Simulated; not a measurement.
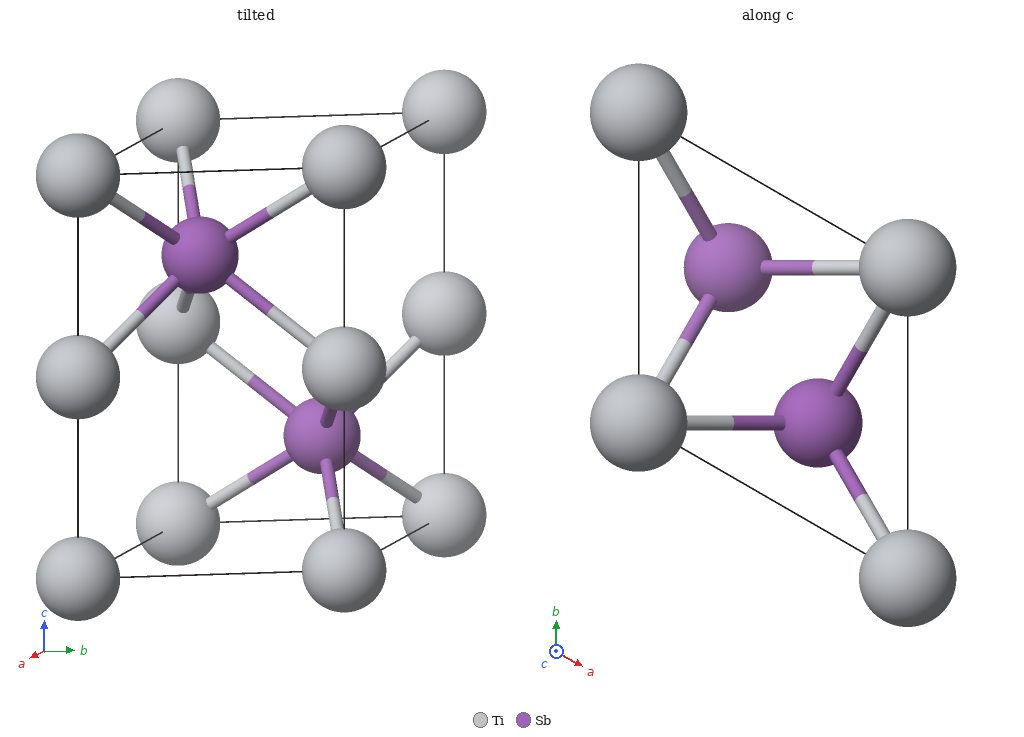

Shown here is a ball-and-stick view of the crystal, taken slightly off an axis and along the c axis. Lines trace the edges of the conventional unit cell. Cell: a = 4.05 Å, b = 4.05 Å, c = 6.24 Å, α = 90.00°, β = 90.00°, γ = 120.00°.

It goes back to a structure as deposited in the Crystallography Open Database. Earlier steps of the study may have refined or changed the cell and positions. A calculation with the program used it as input.

Q: In words:

A: The formula is TiSb. Space group P6_3/mmc (No. 194), lattice primitive hexagonal. In terms of structure types, this is nickel arsenide (NiAs) type. In the cell are 2 Ti, 2 Sb, which makes 2 formula units. Each Ti atom is coordinated by six Sb in an octahedral arrangement at about 2.8 Å. Each Sb atom is coordinated by six Ti in a distorted trigonal prismatic arrangement at about 2.8 Å. Some metal-metal contacts may not be counted. The bonds build a three-dimensional framework.

Computational set-up: DFT PBE, scalar-relativistic, plane waves, PAW, 420 eV cutoff, Brillouin-zone sampling on a 12×12×8 mesh, Gaussian smearing of 0.1 eV, no spin polarisation.

Q: Predict the gap.

A: No gap: in this calculation bands cross the Fermi level.

Q: List the Bader charges.

A: Ti +1.15 e; Sb -1.15 e.

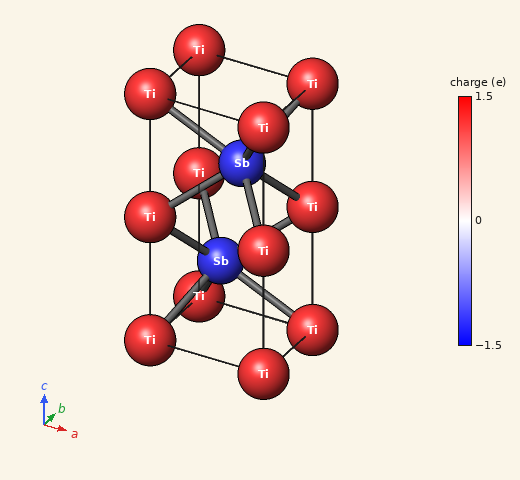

The atoms coloured by those charges. The run's cell of 4 atoms is drawn.

Q: Are forces and stress small enough to call this relaxed?

A: Yes. All forces vanish to within 0.01 eV/Å. The pressure is 0.0 GPa, close to zero.

The PBE single point behind this (4 atoms in its input) took 44 s (wall time) on one thread of Intel Xeon 6975P-C (Granite Rapids). Command: `dft run input.yaml --threads 1 --pin off --max-ram 2560MiB --backend cpu --events-out ev --progress --plain --runs-dir out`. The host was shared with other jobs. The program was a development build.
